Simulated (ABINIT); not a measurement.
# CsH: rpa calculation (part 1 of 4)

- system: CsH (Fm-3m, 2 atoms in the cell)
- method: Kohn-Sham DFT of a periodic cell, LDA, PseudoDojo NC SR LDA v0.4.1 standard, RPA, no spin polarisation (ABINIT 10.8.3)

The structure derives from an entry of the Crystallography Open Database.

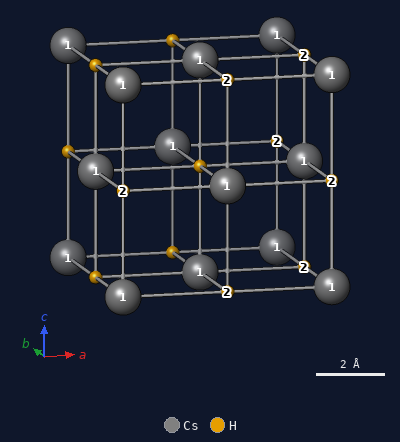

The structure (ball-and-stick view of the cell 4 times as large as that of the calculation, set on its symmetry axes, seen slightly off an axis; atoms are numbered from 1 in the order of the input). An atom can appear more than once, as a periodic image.

### Input
```
# Datasets
ndtset 5

# Pseudopotentials
pp_dirpath "./"
pseudos "Cs.upf, H.upf"

# Structure
acell 8.519854491 8.519854491 8.519854491
rprim
     0.0000000000     0.7071067812     0.7071067812
     0.7071067812     0.0000000000     0.7071067812
     0.7071067812     0.7071067812     0.0000000000
ntypat 2
znucl 55 1
natom 2
typat 1 2
xred
            0.0            0.0            0.0
            1/2            1/2            1/2

# Plane-wave basis
ecut 761.918815 eV

# k points
kptopt 1
ngkpt 4 4 4
nshiftk 1
shiftk 0.0 0.0 0.0
istwfk *1

# Exchange and correlation
ixc 7

# Bands and occupations
occopt 1

# SCF cycle
nstep 80
diemac 6.0

# Output
iomode 3
prteig 0
prtebands 0

# Dataset 1: ground state
nband1 5
tolvrs1 1.0e-12
prtden1 1
prtwf1 0

# Dataset 2: empty bands at fixed density
iscf2 -2
getden2 1
nband2 176
nbdbuf2 16
tolwfr2 1.0e-12
nstep2 120
prtden2 0

# Dataset 3: screening
optdriver3 3
getwfk3 2
nband3 74
ecuteps3 4.2
ecutwfn3 17.0
inclvkb3 2
gwcalctyp3 1
gwrpacorr3 1
nfreqim3 10

# Dataset 4: screening
optdriver4 3
getwfk4 2
nband4 114
ecuteps4 5.6
ecutwfn4 17.0
inclvkb4 2
gwcalctyp4 1
gwrpacorr4 1
nfreqim4 10

# Dataset 5: screening
optdriver5 3
getwfk5 2
nband5 160
ecuteps5 7.0
ecutwfn5 17.0
inclvkb5 2
gwcalctyp5 1
gwrpacorr5 1
nfreqim5 10
```

Machine: 1 thread of Arm Neoverse V2, 24 GiB of memory available, shared host.

Launched with:
```bash
abinit run.abi > log 2>&1
```

### Output
```
.Version 10.8.3 of ABINIT
 DATASET    1 : space group Fm -3 m (#225); Bravais cF (face-center cubic)
================================================================================
 Values of the parameters that define the memory need for DATASET  1.
     intxc =       0    ionmov =       0      iscf =       7    lmnmax =       8
     lnmax =       8     mgfft =      45  mpssoang =       4    mqgrid =    3001
     natom =       2  nloc_mem =       1    nspden =       1   nspinor =       1
    nsppol =       1      nsym =      48    n1xccc =    2501    ntypat =       2
    occopt =       1   xclevel =       1
       mpw =        3119          nfft =       91125          nkpt =           8
================================================================================
================================================================================

 DATASET    2 : space group Fm -3 m (#225); Bravais cF (face-center cubic)
================================================================================
 Values of the parameters that define the memory need for DATASET  2.
     intxc =       0    ionmov =       0      iscf =      -2    lmnmax =       8
     lnmax =       8     mgfft =      45  mpssoang =       4    mqgrid =    3001
     natom =       2  nloc_mem =       1    nspden =       1   nspinor =       1
    nsppol =       1      nsym =      48    n1xccc =    2501    ntypat =       2
    occopt =       1   xclevel =       1
       mpw =        3119          nfft =       91125          nkpt =           8
================================================================================
================================================================================

 DATASET    3 : space group Fm -3 m (#225); Bravais cF (face-center cubic)
================================================================================
 Values of the parameters that define the memory need for DATASET  3.
     intxc =       0    ionmov =       0      iscf =       7    lmnmax =       8
     lnmax =       8     mgfft =      32  mpssoang =       4    mqgrid =    3001
     natom =       2  nloc_mem =       1    nspden =       1   nspinor =       1
    nsppol =       1      nsym =      48    n1xccc =    2501    ntypat =       2
    occopt =       1   xclevel =       1
       mpw =        1476          nfft =       32768          nkpt =           8
================================================================================
================================================================================

 DATASET    4 : space group Fm -3 m (#225); Bravais cF (face-center cubic)
================================================================================
 Values of the parameters that define the memory need for DATASET  4.
     intxc =       0    ionmov =       0      iscf =       7    lmnmax =       8
     lnmax =       8     mgfft =      32  mpssoang =       4    mqgrid =    3001
     natom =       2  nloc_mem =       1    nspden =       1   nspinor =       1
    nsppol =       1      nsym =      48    n1xccc =    2501    ntypat =       2
    occopt =       1   xclevel =       1
       mpw =        1476          nfft =       32768          nkpt =           8
================================================================================
================================================================================

 DATASET    5 : space group Fm -3 m (#225); Bravais cF (face-center cubic)
================================================================================
 Values of the parameters that define the memory need for DATASET  5.
     intxc =       0    ionmov =       0      iscf =       7    lmnmax =       8
     lnmax =       8     mgfft =      32  mpssoang =       4    mqgrid =    3001
     natom =       2  nloc_mem =       1    nspden =       1   nspinor =       1
    nsppol =       1      nsym =      48    n1xccc =    2501    ntypat =       2
    occopt =       1   xclevel =       1
       mpw =        1476          nfft =       32768          nkpt =           8
================================================================================
================================================================================

--------------------------------------------------------------------------------
------------- Echo of variables that govern the present computation ------------
--------------------------------------------------------------------------------
 -outvars: echo values of preprocessed input variables --------
            acell      8.5198544910E+00  8.5198544910E+00  8.5198544910E+00 Bohr
              amu      1.32905430E+02  1.00794000E+00
           diemac      6.00000000E+00
             ecut1     2.80000000E+01 Hartree
             ecut2     2.80000000E+01 Hartree
             ecut3     1.70000000E+01 Hartree
             ecut4     1.70000000E+01 Hartree
             ecut5     1.70000000E+01 Hartree
          ecuteps1     0.00000000E+00 Hartree
          ecuteps2     0.00000000E+00 Hartree
          ecuteps3     4.20000000E+00 Hartree
          ecuteps4     5.60000000E+00 Hartree
          ecuteps5     7.00000000E+00 Hartree
          ecutwfn1     0.00000000E+00 Hartree
          ecutwfn2     0.00000000E+00 Hartree
          ecutwfn3     1.70000000E+01 Hartree
          ecutwfn4     1.70000000E+01 Hartree
          ecutwfn5     1.70000000E+01 Hartree
           getden1          0
           getden2          1
           getden3          0
           getden4          0
           getden5          0
           getwfk1          0
           getwfk2          0
           getwfk3          2
           getwfk4          2
           getwfk5          2
        gwcalctyp1          0
        gwcalctyp2          0
        gwcalctyp3          1
        gwcalctyp4          1
        gwcalctyp5          1
        gwrpacorr1          0
        gwrpacorr2          0
        gwrpacorr3          1
        gwrpacorr4          1
        gwrpacorr5          1
             iscf1          7
             iscf2         -2
             iscf3          7
             iscf4          7
             iscf5          7
              ixc           7
           jdtset        1    2    3    4    5
         kptrlatt        4    0    0      0    4    0      0    0    4
          kptrlen      3.40794180E+01
            natom           2
            nband1          5
            nband2        176
            nband3         74
            nband4        114
            nband5        160
           nbdbuf1          0
           nbdbuf2         16
           nbdbuf3          0
           nbdbuf4          0
           nbdbuf5          0
           ndtset           5
          nfreqim1         -1
          nfreqim2         -1
          nfreqim3         10
          nfreqim4         10
          nfreqim5         10
            ngfft1         45      45      45
            ngfft2         45      45      45
            ngfft3         32      32      32
            ngfft4         32      32      32
            ngfft5         32      32      32
             nkpt           8
           npweps1          0
           npweps2          0
           npweps3        169
           npweps4        283
           npweps5        387
            nstep1         80
            nstep2        120
            nstep3         80
            nstep4         80
            nstep5         80
             nsym          48
           ntypat           2
        optdriver1          0
        optdriver2          0
        optdriver3          3
        optdriver4          3
        optdriver5          3
           prtden1          1
           prtden2          0
           prtden3          1
           prtden4          1
           prtden5          1
        prtebands           0
           prteig           0
            prtwf1          0
            prtwf2          1
            prtwf3          1
            prtwf4          1
            prtwf5          1
            rprim      0.0000000000E+00  7.0710678120E-01  7.0710678120E-01
                       7.0710678120E-01  0.0000000000E+00  7.0710678120E-01
                       7.0710678120E-01  7.0710678120E-01  0.0000000000E+00
          spgroup         225
           tolvrs1     1.00000000E-12
           tolvrs2     0.00000000E+00
           tolvrs3     0.00000000E+00
           tolvrs4     0.00000000E+00
           tolvrs5     0.00000000E+00
           tolwfr1     0.00000000E+00
           tolwfr2     1.00000000E-12
           tolwfr3     0.00000000E+00
           tolwfr4     0.00000000E+00
           tolwfr5     0.00000000E+00
            typat      1  2
           xangst      0.0000000000E+00  0.0000000000E+00  0.0000000000E+00
                       3.1879999979E+00  3.1879999979E+00  3.1879999979E+00
            xcart      0.0000000000E+00  0.0000000000E+00  0.0000000000E+00
                       6.0244468854E+00  6.0244468854E+00  6.0244468854E+00
             xred      0.0000000000E+00  0.0000000000E+00  0.0000000000E+00
                       5.0000000000E-01  5.0000000000E-01  5.0000000000E-01
            znucl       55.00000    1.00000

================================================================================

 chkinp: Checking input parameters for consistency, jdtset=   1.

 chkinp: Checking input parameters for consistency, jdtset=   2.

 chkinp: Checking input parameters for consistency, jdtset=   3.

 chkinp: Checking input parameters for consistency, jdtset=   4.

 chkinp: Checking input parameters for consistency, jdtset=   5.

================================================================================
== DATASET  1 ==================================================================

--- !DatasetInfo
iteration_state: {dtset: 1, }
dimensions: {natom: 2, nkpt: 8, mband: 5, nsppol: 1, nspinor: 1, nspden: 1, mpw: 3119, }
cutoff_energies: {ecut:  28.0, pawecutdg:  -1.0, }
electrons: {nelect:   1.00000000E+01, charge:   0.00000000E+00, occopt:   1.00000000E+00, tsmear:   1.00000000E-02, }
meta: {optdriver: 0, ionmov: 0, optcell: 0, iscf: 7, paral_kgb: 0, }
...

 Exchange-correlation functional for the present dataset will be:
  LDA: Perdew-Wang 92 LSD fit to Ceperley-Alder data - ixc=7
  J.P.Perdew and Y.Wang, PRB 45, 13244 (1992)

 Real(R)+Recip(G) space primitive vectors, cartesian coordinates (Bohr,Bohr^-1):
 R(1)=  0.0000000  6.0244469  6.0244469  G(1)= -0.0829952  0.0829952  0.0829952
 R(2)=  6.0244469  0.0000000  6.0244469  G(2)=  0.0829952 -0.0829952  0.0829952
 R(3)=  6.0244469  6.0244469  0.0000000  G(3)=  0.0829952  0.0829952 -0.0829952
 Unit cell volume ucvol=  4.3730207E+02 bohr^3
 Angles (23,13,12)=  6.00000000E+01  6.00000000E+01  6.00000000E+01 degrees

 getcut: wavevector=  0.0000  0.0000  0.0000  ngfft=  45  45  45
         ecut(hartree)=     28.000   => boxcut(ratio)=   2.16809

--- Pseudopotential description ------------------------------------------------
- pspini: atom type   1  psp file is ./Cs.upf
  55.00000   9.00000  201201                  znucl, zion, pspdat
12 -1012 3 -1 2328                            pspcod,pspxc,lmax,lloc,mmax
     nproj     2     2     2     2

- pspini: atom type   2  psp file is ./H.upf
   1.00000   1.00000  180309                  znucl, zion, pspdat
12 -1012 1 -1 1180                            pspcod,pspxc,lmax,lloc,mmax
     nproj     2     1     0     0

   2.20416525E+02                                ecore*ucvol(ha*bohr**3)
--------------------------------------------------------------------------------

================================================================================

--- !BeginCycle
iteration_state: {dtset: 1, }
solver: {iscf: 7, nstep: 80, nline: 4, wfoptalg: 0, }
tolerances: {tolvrs: 1.00E-12, }
...

     iter   Etot(hartree)      deltaE(h)  residm     vres2
 ETOT  1  -24.001077588326    -2.400E+01 2.226E-02 2.108E+02
 ETOT  2  -24.025640576021    -2.456E-02 1.527E-05 6.248E+00
 ETOT  3  -24.026780696487    -1.140E-03 1.174E-05 2.345E-01
 ETOT  4  -24.026798972914    -1.828E-05 5.450E-07 2.991E-04
 ETOT  5  -24.026799041417    -6.850E-08 2.205E-08 6.625E-05
 ETOT  6  -24.026799049018    -7.601E-09 1.714E-10 4.092E-07
 ETOT  7  -24.026799049126    -1.077E-10 1.305E-11 1.265E-08
 ETOT  8  -24.026799049133    -6.448E-12 1.225E-12 4.231E-09
 ETOT  9  -24.026799049134    -1.457E-12 6.079E-14 1.880E-11
 ETOT 10  -24.026799049133     1.318E-12 9.670E-15 5.757E-12
 ETOT 11  -24.026799049133    -4.299E-13 4.722E-16 2.169E-13

 At SCF step   11       vres2   =  2.17E-13 < tolvrs=  1.00E-12 =>converged.

 Cartesian components of stress tensor (hartree/bohr^3)
  sigma(1 1)=  4.39836637E-05  sigma(3 2)=  0.00000000E+00
  sigma(2 2)=  4.39836637E-05  sigma(3 1)=  0.00000000E+00
  sigma(3 3)=  4.39836637E-05  sigma(2 1)=  0.00000000E+00

--- !ResultsGS
iteration_state: {dtset: 1, }
comment   : Summary of ground state results
lattice_vectors:
- [  0.0000000,   6.0244469,   6.0244469, ]
- [  6.0244469,   0.0000000,   6.0244469, ]
- [  6.0244469,   6.0244469,   0.0000000, ]
lattice_lengths: [   8.51985,    8.51985,    8.51985, ]
lattice_angles: [ 60.000,  60.000,  60.000, ] # degrees, (23, 13, 12)
lattice_volume:   4.3730207E+02
convergence: {deltae: -4.299E-13, res2:  2.169E-13, residm:  4.722E-16, diffor: null, }
etotal    :  -2.40267990E+01
entropy   :   0.00000000E+00
fermie    :   6.43912359E-02
cartesian_stress_tensor: # hartree/bohr^3
- [  4.39836637E-05,   0.00000000E+00,   0.00000000E+00, ]
- [  0.00000000E+00,   4.39836637E-05,   0.00000000E+00, ]
- [  0.00000000E+00,   0.00000000E+00,   4.39836637E-05, ]
pressure_GPa:  -1.2940E+00
xred      :
- [  0.0000E+00,   0.0000E+00,   0.0000E+00, Cs]
- [  5.0000E-01,   5.0000E-01,   5.0000E-01,  H]
cartesian_forces: # hartree/bohr
- [ -0.00000000E+00,  -0.00000000E+00,  -0.00000000E+00, ]
- [ -0.00000000E+00,  -0.00000000E+00,  -0.00000000E+00, ]
force_length_stats: {min:   0.00000000E+00, max:   0.00000000E+00, mean:   0.00000000E+00, }
...

 Integrated electronic density in atomic spheres:
 ------------------------------------------------
 Atom  Sphere_radius  Integrated_density
    1        2.00000          4.47263181
    2        2.00000          1.08715662
================================================================================

 ----iterations are completed or convergence reached----
```

Run time: the ABINIT run behind this (2 atoms in its input) needed 8.4 min of wall time on one thread of Arm Neoverse V2. The machine was shared with other jobs.
